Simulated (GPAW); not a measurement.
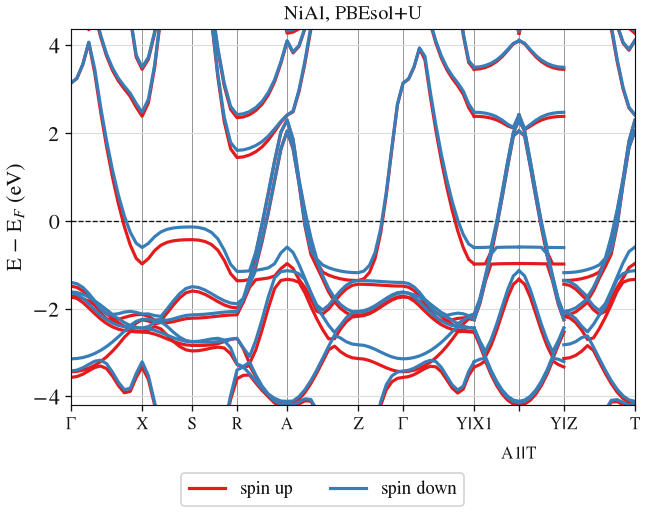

What does this figure show?

Band structure of NiAl, space group Cmmm (No. 65), close to P4/mmm, 2 atoms in the primitive cell (a = 2.75 Å, b = 2.75 Å, c = 3.10 Å, α = 90.00°, β = 90.00°, γ = 90.43°). Computed with GPAW: PBEsol, Ni d U = 2 eV, PAW data sets generated in the run's folder for this functional, collinear spin, ferromagnetic start that ends with little or no moment, no spin-orbit coupling, 7×7×6 k mesh, 600 eV cutoff, Fermi-Dirac smearing of 0.05 eV. Energies are counted from the Fermi level.

A metal: 2 spin-up and 2 spin-down bands cross the Fermi level along this path. Bands cross the Fermi level on Γ–X, R–A, A–Z, Z–Γ, Γ–Y, X1–A1, T–Y and Z–T, and not on X–S and S–R.

The U is typed as a test and isn't derived for this compound. The k mesh is thin for a metal, so its Fermi level is uncertain. The cell comes from a database of computed structures, and whether it is the stable form of this composition wasn't checked. Bands are joined in order of energy, so crossings between the computed points show as kinks or gaps. In reduced coordinates of the cell that was run, X is (0.496, 0.496, 0), S is (0, 0.5, 0), R is (0, 0.5, 0.5), A is (0.496, 0.496, 0.5), Z is (0, 0, 0.5), Y is (−0.5, 0.5, 0), X1 is (−0.496, 0.504, 0), A1 is (−0.496, 0.504, 0.5) and T is (−0.5, 0.5, 0.5).

Cost: the PBEsol+U band structure behind this (2 atoms in its input) took 63 s of wall time on one thread of Arm Neoverse V2. The host was shared, so the time is rough.
